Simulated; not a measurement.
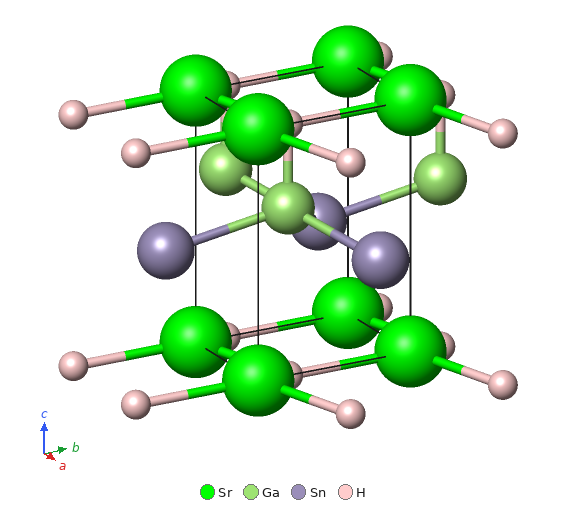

Ball-and-stick drawing of the structure, looking slightly off an axis. The conventional unit cell is drawn as a box. Periodic images bonded to atoms of the box are shown as well.

SrGaSnH, space group P3m1 (No. 156), a = 4.449 Å, b = 4.449 Å, c = 5.150 Å, α = 90.00°, β = 90.00°, γ = 120.00°. The initial geometry was a structure listed in the Materials Project. Earlier steps of the study may have refined or changed the cell and positions. It went into a calculation with the program.

This one geometry was computed with an electronic-structure code (DFT, plane waves, PAW) at six levels of theory: PBE with spin-orbit coupling, PBE, LDA, HSE06, PBE0 and r2SCAN. It was relaxed beforehand with r2SCAN.

**Which level gives the highest pressure at this volume, and what does that say about its equilibrium volume?**

Highest: PBE with spin-orbit coupling (1.1 GPa) and PBE (1.2 GPa), which points to the largest equilibrium volume. Lowest, with the smallest volume: LDA (-3.0 GPa). Levels within 0.5 GPa of each other can't be told apart.

**How does the band gap change with the level of theory?**

PBE with spin-orbit coupling: a gap of 0.31 eV, indirect; LDA: a gap of 0.37 eV, direct; PBE: a gap of 0.49 eV, indirect; r2SCAN: a gap of 0.76 eV, indirect; HSE06: a gap of 0.89 eV, indirect; PBE0: a gap of 1.47 eV, indirect.

**Collect the results in a table.**

| level | cutoff (eV) | k-mesh of the run's cell | gap (eV) | pressure (GPa) |
| --- | --- | --- | --- | --- |
| PBE with spin-orbit coupling | 420 | 6×6×6 | 0.31 | 1.1 |
| PBE | 420 | 6×6×6 | 0.49 | 1.2 |
| LDA | 420 | 6×6×6 | 0.37 | -3.0 |
| HSE06 | 420 | 6×6×4 | 0.89 | 0.2 |
| PBE0 | 420 | 6×6×4 | 1.47 | 0.1 |
| r2SCAN | 500 | 6×6×6 | 0.76 | 0.0 |

Gaps are taken on the k-mesh or band path of each run.

Time and hardware: 6 timed runs behind this (inputs of 4 atoms) took 5.4 s to 2.9 min of wall time each (median 23 s), on 2 threads of Arm Neoverse V1. For example: LDA single point, 5.4 s; PBE band structure, 9.5 s; r2SCAN single point, 13 s; HSE06 single point, 2.9 min; PBE0 single point, 2.9 min. Launch command: `dft run input.yaml --threads 2 --pin off --max-ram 2211MiB --backend cpu --events-out ev --progress --plain --runs-dir out`. This isn't a like-for-like benchmark. The hosts were shared, so the times are rough. The program was a development build.
